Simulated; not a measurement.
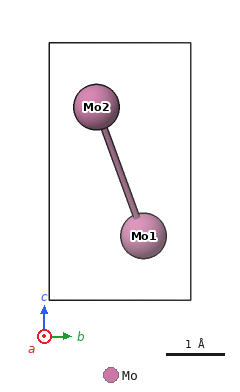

Crystalline Mo (a generated structure, set up in P6_3/mmc) (coarse preliminary run), before the relaxation. Style: ball-and-stick. Shown: the cell of the calculation, along the a axis.

Case: Ru → Mo on all its sites, cell and atoms relaxed.

Theory: DFT PBE, scalar-relativistic, plane waves, PAW.

The input:
```yaml
crystal:
  lattice:
    - [2.8213302158, 0.0, 0.0]
    - [-1.4106651079, 2.4433436393, 0.0]
    - [0.0, 0.0, 4.4568469547]
  atoms:
    - { symbol: Mo, position: [0.3333333333, 0.6666666667, 0.25] }
    - { symbol: Mo, position: [0.6666666667, 0.3333333333, 0.75] }
basis:
  ecutwfc: 420
kpoints:
  mp_grid: { grid: [12, 12, 4] }
hamiltonian:
  xc: pbe
scf:
  occupations: { method: gaussian, width: 0.1 }
output:
  forces: true
  stress: true
  eigenvalues: true
relax:
  adjacent_minimum: "off"
  f_tol: 0.05
  max_steps: 60
  cell: { stress_tol: 0.5 }
```

Run as
```bash
dft run input.yaml --threads 1 --pin off --max-ram 2560MiB --backend cpu --events-out ev --progress --plain --runs-dir out
```

Q: Predict the outcome.

A: Over 7 accepted moves (9 points after the start) the energy falls by 0.135 eV per cell of the calculation. All forces vanish by symmetry, so only the cell relaxes. The pressure goes from 10.15 to 0.03 GPa. The line search rejected the trial step at point 1 of the run, counted from 0. At 1 point the geometry stayed and the basis and grid were re-selected for the new cell (energy shift of 0.9 meV per cell of the calculation at most each time). No atom moves by more than 0.005 Å relative to the cell. Cell: a = b 2.821 → 2.748 Å (−2.6 %), c 4.457 → 4.926 Å (+10.5 %). Volume +4.9 %. Near-neighbour distances that change, for instance: Mo1–Mo2 2.760 → 2.930 Å, Mo1–Mo1 2.821 → 2.748 Å. The space group stays P6_3/mmc (No. 194).

Step by step:

```
step  E − E(0), meV/atom  pressure, GPa  volume, Å³/atom                      note
   0                0.00          10.15           15.362                          
   1               36.85         -14.46           17.147                  rejected
   2              -19.61          -1.13           16.055                          
   3              -20.42          -0.23           15.994                          
   4              -24.60           1.74           15.881                          
   5              -47.63           5.73           15.691                          
   6              -53.69           8.10           15.627                          
   7              -66.76           0.02           16.101                          
   8              -66.89          -0.02           16.110                          
   9              -67.35           0.03           16.110  same geometry, new basis
```

After the run, drawn alike:

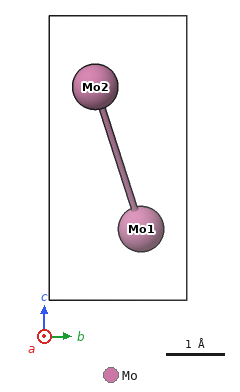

Run time: a run of the PBE cell relaxation behind this (2 atoms in its input) took 17 s of wall time on one thread of Intel Xeon Platinum 8488C (Sapphire Rapids), with a peak memory of 0.35 GiB. The host was shared, and the program was a development build.
